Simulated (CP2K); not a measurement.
Single-point calculation of ZnCdS2

The run: single-point calculation of ZnCdS2 (4 atoms in the cell). Method and program: with the settings of its input (CP2K 2026.2).

The structure derives from a Materials Project entry. Some settings of this run were made unusual or wrong on purpose. The geometry comes from this level: r2SCAN.

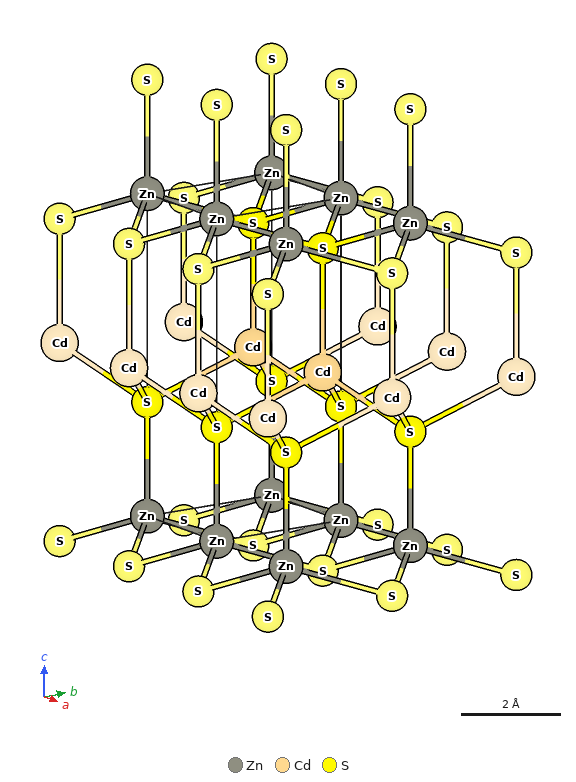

**Figure 1.** The input geometry (ball-and-stick view of the cell of the calculation, repeated 2 × 1 × 1, seen slightly off an axis; neighbours outside the cell are drawn fainter). Near neighbours in the crystal (not all of them lie inside the picture): Zn has 4 S at 2.33 to 2.40 Å; Cd has 4 S at 2.50 to 2.53 Å; S has 1 Cd at 2.53 Å and 3 Zn at 2.40 Å; S has 3 Cd at 2.50 Å and 1 Zn at 2.33 Å.

Input
```
&GLOBAL
 PROJECT run
 RUN_TYPE ENERGY_FORCE
 PRINT_LEVEL LOW
&END GLOBAL
&FORCE_EVAL
 METHOD QS
 STRESS_TENSOR ANALYTICAL
 &DFT
  BASIS_SET_FILE_NAME BASIS_MOLOPT
  POTENTIAL_FILE_NAME GTH_POTENTIALS
  &QS
   EXTRAPOLATION USE_GUESS
  &END QS
  &MGRID
   CUTOFF 60
   REL_CUTOFF 50
  &END MGRID
  &XC
   &XC_FUNCTIONAL PBE
   &END XC_FUNCTIONAL
  &END XC
  &KPOINTS
   SCHEME MONKHORST-PACK 5 5 3
   SYMMETRY F
   FULL_GRID F
  &END KPOINTS
  &SCF
   ADDED_MOS 10
   EPS_SCF 1e-6
   MAX_SCF 80
   &DIAGONALIZATION
   &END DIAGONALIZATION
   &MIXING
    METHOD BROYDEN_MIXING
    ALPHA 0.3
   &END MIXING
   &SMEAR
    METHOD FERMI_DIRAC
    ELECTRONIC_TEMPERATURE [K] 232
   &END SMEAR
   &PRINT
    &ITERATION_INFO
    &END ITERATION_INFO
   &END PRINT
  &END SCF
  &PRINT
   &BAND_STRUCTURE
    FILE_NAME bands.bs
    ADDED_MOS 6
    &KPOINT_SET
     UNITS B_VECTOR
     SPECIAL_POINT 0.00000000 0.00000000 0.00000000
     NPOINTS 0
    &END KPOINT_SET
    &KPOINT_SET
     UNITS B_VECTOR
     SPECIAL_POINT 0.50000000 0.00000000 0.00000000
     NPOINTS 0
    &END KPOINT_SET
    &KPOINT_SET
     UNITS B_VECTOR
     SPECIAL_POINT 0.33333333 0.33333333 0.00000000
     NPOINTS 0
    &END KPOINT_SET
    &KPOINT_SET
     UNITS B_VECTOR
     SPECIAL_POINT 0.00000000 0.00000000 0.50000000
     NPOINTS 0
    &END KPOINT_SET
    &KPOINT_SET
     UNITS B_VECTOR
     SPECIAL_POINT 0.50000000 0.00000000 0.50000000
     NPOINTS 0
    &END KPOINT_SET
    &KPOINT_SET
     UNITS B_VECTOR
     SPECIAL_POINT 0.33333333 0.33333333 0.50000000
     NPOINTS 0
    &END KPOINT_SET
   &END BAND_STRUCTURE
  &END PRINT
 &END DFT
 &SUBSYS
  &CELL
   A 3.96491578 0.00000000 0.00000000
   B -1.98245789 3.43371779 0.00000000
   C -0.00000000 -0.00000000 6.57684511
  &END CELL
  &COORD
   SCALED
   Zn 0.00000000 -0.00000000 0.99994571
   Cd 0.33333333 0.66666667 0.50667396
   S 0.33333333 0.66666667 0.89188801
   S -0.00000000 -0.00000000 0.35349232
  &END COORD
  &KIND Zn
   BASIS_SET SZV-MOLOPT-SR-GTH
   POTENTIAL GTH-PBE
  &END KIND
  &KIND Cd
   BASIS_SET SZV-MOLOPT-SR-GTH
   POTENTIAL GTH-PBE
  &END KIND
  &KIND S
   BASIS_SET SZV-MOLOPT-SR-GTH
   POTENTIAL GTH-PBE
  &END KIND
 &END SUBSYS
 &PRINT
  &STRESS_TENSOR
  &END STRESS_TENSOR
  &FORCES
  &END FORCES
 &END PRINT
&END FORCE_EVAL
```

Machine: 2 threads of Arm Neoverse V1, 24 GiB of memory available, shared host.

Command:
```bash
cp2k.psmp -i run.inp
```

Log
```
q1de7w

 CP2K| version string:                                       CP2K version 2026.2
 CP2K|            -lib tblite libvori libbqb
 CP2K| Input file name                                                   run.inp

 GLOBAL| Force Environment number                                              1
 GLOBAL| Cholesky decomposition library                                ScaLAPACK
 GLOBAL| Direct generalized diagonalization requested                          F
 GLOBAL| Matrix multiplication library                                 ScaLAPACK

 GENERATE|  Preliminary Number of Bonds generated:                             0
 GENERATE|  Achieved consistency in connectivity generation.

 *******************************************************************************
 *******************************************************************************
 **                                                                           **
 **     #####                         ##              ##                      **
 **    ##   ##            ##          ##              ##                      **
 **   ##     ##                       ##            ######                    **
 **   ##     ##  ##   ##  ##   #####  ##  ##   ####   ##    #####    #####    **
 **   ##     ##  ##   ##  ##  ##      ## ##   ##      ##   ##   ##  ##   ##   **
 **   ##  ## ##  ##   ##  ##  ##      ####     ###    ##   ######   ######    **
 **    ##  ###   ##   ##  ##  ##      ## ##      ##   ##   ##       ##        **
 **     #######   #####   ##   #####  ##  ##  ####    ##    #####   ##        **
 **           ##                                                    ##        **
 **                                                                           **
 **                                                ... make the atoms dance   **
 **                                                                           **
 **                      J. Chem. Phys. 152, 194103 (2020)                    **
 **                                                                           **
 *******************************************************************************

 *** available. The full set of unoccupied MOs will be used. Use           ***
 *** 'ADDED_MOS -1' to always use all available MOs and to get rid of this ***
 *** warning.                                                              ***

 TOTAL NUMBERS AND MAXIMUM NUMBERS

  Total number of            - Atomic kinds:                                   3
                             - Atoms:                                          4
                             - Shell sets:                                     4
                             - Shells:                                        10
                             - Primitive Cartesian functions:                 19
                             - Cartesian basis functions:                     28
                             - Spherical basis functions:                     26

  Maximum angular momentum of- Orbital basis functions:                        2
                             - Local part of the GTH pseudopotential:          0
                             - Non-local part of the GTH pseudopotential:      4

 SCF PARAMETERS         Density guess:                                    ATOMIC
                        --------------------------------------------------------
                        max_scf:                                              80
                        max_scf_history:                                       0
                        max_diis:                                              4
                        --------------------------------------------------------
                        eps_scf:                                        1.00E-06
                        eps_scf_history:                                0.00E+00
                        eps_diis:                                       1.00E-01
                        eps_eigval:                                     1.00E-05
                        --------------------------------------------------------
                        level_shift [a.u.]:                             0.000000
                        added MOs                                         8    0
                        --------------------------------------------------------
                        Mixing method:                            BROYDEN_MIXING
                                                charge density mixing in g-space
                        --------------------------------------------------------
                        Smear method:                                FERMI_DIRAC
                        Electronic temperature [K]:                        232.0
                        Electronic temperature [a.u.]:                  7.35E-04
                        Accuracy threshold:                             1.00E-10
                        --------------------------------------------------------
                        No outer SCF

 Extrapolation method: initial_guess

 Number of electrons:                                                         36
 Number of occupied orbitals:                                                 18
 Number of molecular orbitals:                                                26

 Number of orbital functions:                                                 26
 Number of independent orbital functions:                                     26

 SCF WAVEFUNCTION OPTIMIZATION

  ------------------------------------------------------------------------------
     1 NoMix/Diag. 0.30E+00    0.1     1.06641931      -127.0849968844 -1.27E+02
     2 Broy./Diag. 0.30E+00    0.2     0.17080089      -129.0907906235 -2.01E+00
     3 Broy./Diag. 0.30E+00    0.2     0.12354630      -128.0181439974  1.07E+00
     4 Broy./Diag. 0.30E+00    0.2     0.00746668      -127.4171043870  6.01E-01
     5 Broy./Diag. 0.30E+00    0.2     0.00558372      -127.3534478085  6.37E-02
     6 Broy./Diag. 0.30E+00    0.2     0.00134029      -127.3645240754 -1.11E-02
     7 Broy./Diag. 0.30E+00    0.2     0.00046436      -127.3641239348  4.00E-04
     8 Broy./Diag. 0.30E+00    0.2     0.00018772      -127.3630080811  1.12E-03
     9 Broy./Diag. 0.30E+00    0.2     0.00002694      -127.3632000465 -1.92E-04
    10 Broy./Diag. 0.30E+00    0.2     0.00004491      -127.3633026224 -1.03E-04
    11 Broy./Diag. 0.30E+00    0.2     0.00002239      -127.3631155368  1.87E-04
    12 Broy./Diag. 0.30E+00    0.2     0.00000443      -127.3630053096  1.10E-04
    13 Broy./Diag. 0.30E+00    0.2     0.00000494      -127.3629938245  1.15E-05
    14 Broy./Diag. 0.30E+00    0.2     0.00000134      -127.3630030366 -9.21E-06
    15 Broy./Diag. 0.30E+00    0.2     0.00000060      -127.3630012415  1.80E-06

  *** SCF run converged in    15 steps ***

  Electronic density on regular grids:        -36.0582736057       -0.0582736057
  Core density on regular grids:               35.9999999944       -0.0000000056
  Total charge density on r-space grids:       -0.0582736112
  Total charge density g-space grids:          -0.0582736112

  Overlap energy of the core charge distribution:               0.00000000127379
  Self energy of the core charge distribution:               -201.86694679177018
  Core Hamiltonian energy:                                     61.43293841879613
  Hartree energy:                                              33.59708920496026
  Exchange-correlation energy:                                -20.52608207471700
  Electronic entropic energy:                                  -0.00000000000000
  Fermi energy:                                                 0.18276943052522

  Total energy:                                              -127.36300124145698
  Total energy (extrapolated to T->0):                       -127.36300124145698

 KPOINTS| Band Structure Calculation
 KPOINTS| Number of k-point sets                                               6
 KPOINTS| Number of added MOs/bands                                            6
 KPOINTS| Number of k-points in set    1                                       1
 KPOINTS| In units of b-vector [2pi/Bohr]
 KPOINTS| Special point     1 not specifi     0.000000     0.000000     0.000000
 KPOINTS| Time for k-point line                                            0.002
 KPOINTS| Number of k-points in set    2                                       1
 KPOINTS| In units of b-vector [2pi/Bohr]
 KPOINTS| Special point     1 not specifi     0.500000     0.000000     0.000000
 KPOINTS| Time for k-point line                                            0.001
 KPOINTS| Number of k-points in set    3                                       1
 KPOINTS| In units of b-vector [2pi/Bohr]
 KPOINTS| Special point     1 not specifi     0.333333     0.333333     0.000000
 KPOINTS| Time for k-point line                                            0.001
 KPOINTS| Number of k-points in set    4                                       1
 KPOINTS| In units of b-vector [2pi/Bohr]
 KPOINTS| Special point     1 not specifi     0.000000     0.000000     0.500000
 KPOINTS| Time for k-point line                                            0.001
 KPOINTS| Number of k-points in set    5                                       1
 KPOINTS| In units of b-vector [2pi/Bohr]
 KPOINTS| Special point     1 not specifi     0.500000     0.000000     0.500000
 KPOINTS| Time for k-point line                                            0.001
 KPOINTS| Number of k-points in set    6                                       1
 KPOINTS| In units of b-vector [2pi/Bohr]
 KPOINTS| Special point     1 not specifi     0.333333     0.333333     0.500000
 KPOINTS| Time for k-point line                                            0.001

 ENERGY| Total FORCE_EVAL ( QS ) energy [hartree]           -127.363001608512732

 FORCES| Atomic forces [hartree/bohr]
 FORCES|   Atom     x               y               z               |f|
 FORCES|      1  6.38678139E-03 -3.68690129E-03  7.23367838E-03   1.03300688E-02
 FORCES|      2  2.52928660E-03 -1.46080367E-03 -5.81111154E-02   5.81844737E-02
 FORCES|      3 -4.50636005E-03  2.60183776E-03  8.32407551E-03   9.81667325E-03
 FORCES|      4 -2.18917614E-04  1.26323424E-04  3.21195442E-03   3.22188357E-03
 FORCES| Sum     4.19079033E-03 -2.41954378E-03 -3.93414071E-02
 FORCES| Total atomic force                                       3.96379014E-02

 STRESS| Analytical stress tensor [bar]
 STRESS|                        x                   y                   z
 STRESS|      x        4.11920085398E+05  -5.04005727346E+04   3.53552448326E+03
 STRESS|      y       -5.04005727346E+04   3.53726223011E+05  -2.04089299761E+03
 STRESS|      z        3.53552448326E+03  -2.04089299761E+03   3.10075554349E+05
 STRESS| 1/3 Trace                                             3.58573954252E+05
 STRESS| Determinant                                           4.43870895697E+16

 STRESS| Eigenvectors and eigenvalues of the analytical stress tensor [bar]
 STRESS|                        1                   2                   3
 STRESS| Eigenvalues   3.09948408532E+05   3.24626512241E+05   4.41146941985E+05
 STRESS|      x          -0.026971647208      0.500011209805      0.865598821809
 STRESS|      y           0.015544799887      0.866018931370     -0.499769516582
 STRESS|      z           0.999515327268      0.000024046619      0.031130531290
```

Outcome

| quantity | value |
| --- | --- |
| outcome | converged |
| space group (tolerance 0.01 Å) | P3m1 (156) |
| electrons treated | 36 |
| free energy | −3465.7238 eV |
| band gap | 1.10 eV |
| pressure | 35.86 GPa |
| largest force (length of the vector) | 2.992 eV/Å |
| wall time | 4.2 s (CPU time 7.7 s) |
| peak memory | 0.16 GiB |

Diagnosis

Some settings of this run were drawn to be unusual or wrong. It converged; results that depend on the unusual settings are not reference values.
